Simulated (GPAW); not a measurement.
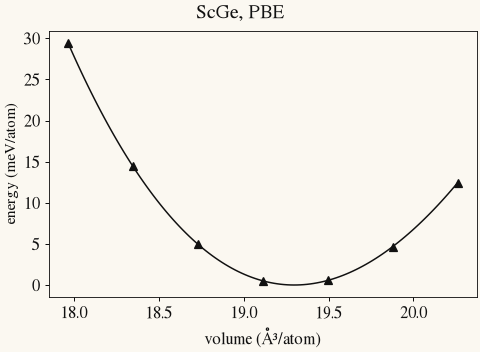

The picture above shows the energy against volume for ScGe, space group Cmcm (No. 63).

Starting cell:
```xyz
4
Lattice="2.0048 -5.0508 0.0000 2.0048 5.0508 0.0000 0.0000 0.0000 3.7750" Properties=species:S:1:pos:R:3 pbc="T T T"
Ge    2.0048    0.9042    2.8312
Ge    2.0048   -0.9042    0.9437
Sc    2.0048    3.6670    2.8312
Sc    2.0048   -3.6670    0.9437
```

Computed with GPAW 26.7.0: PAW DFT in plane waves, on a grid or in atomic orbitals, no spin polarisation; energies at scaled volumes of the given cell, shape and fractions fixed, counted from the fit's minimum, third-order Birch-Murnaghan fit. Level: PBE.

- k mesh: 7×7×7
- occupations: Fermi–Dirac
- smearing width: 0.05 eV
- potentials: GPAW PAW data sets (gpaw data 1.2.1)
- wave cutoff: 600 eV
- program settings: basis pw

Give the values behind the plot as a table.

```tsv
volume (Å³/atom)	energy (meV/atom)
17.97	29.46
18.35	14.43
18.73	4.97
19.11	0.51
19.50	0.56
19.88	4.66
20.26	12.42
```

Keep in mind: the atomic fractions, and in a volume scan the shape, are frozen while scaling, which makes layered, chain and framework solids too stiff.

The PBE equation of state behind this (4 atoms in its input) needed 17 min on one thread of Arm Neoverse V1. The host was shared with other jobs.
